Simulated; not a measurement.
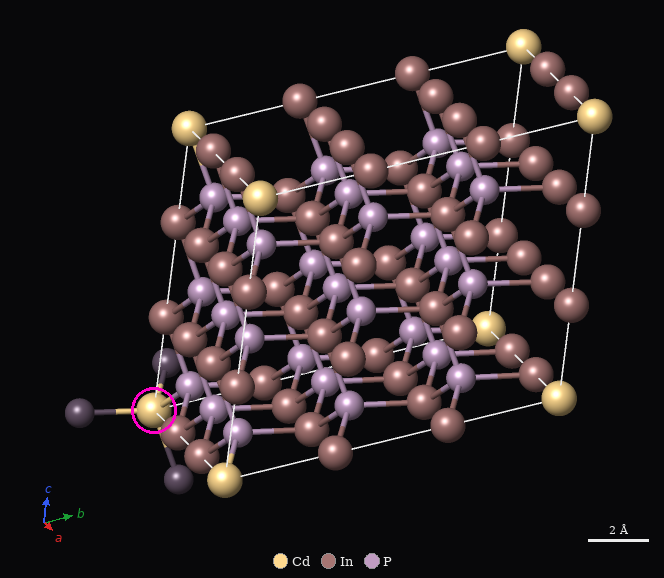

Ball-and-stick representation of a periodic structure, projected slightly off an axis. The frame is the simulation cell; atoms at its boundary are shown with their periodic copies. The neighbours of the ringed atom that lie outside the box are added in fainter colours.

Pairs joined by sticks: Cd–P up to 3.18 Å, In–P up to 3.20 Å (cut-off distances).

The composition is CdIn₂₆P₂₇.

Question: What is the coordination of In?

Answer: Each In has four P in a tetrahedral arrangement at about 2.5 Å.

Question: Identify the circled atom and its coordination.

Answer: It is the only cadmium atom in the cell, bonded to four P in a tetrahedral arrangement at about 2.5 Å.

Question: Does the bonding give isolated units, chains, sheets or a framework?

Answer: The bonds build a three-dimensional framework.

It goes back to a structure as deposited in the Crystallography Open Database, repeated into a supercell with a point defect put in. The atoms were relaxed in a fixed cell with DFT, PBE, plane-wave PAW, scalar-relativistic, frozen cores.

The run behind this (54 atoms in its input) needed 2.1 min (wall time) on 4 threads of AMD EPYC 9R14 (Zen 4), with a peak memory of 6.6 GiB. The command was `dft run input.yaml --threads 4 --pin off --max-ram 8192MiB --backend cpu --events-out ev --progress --plain --runs-dir out`. The host was shared, so the time is rough. The program was a development build.
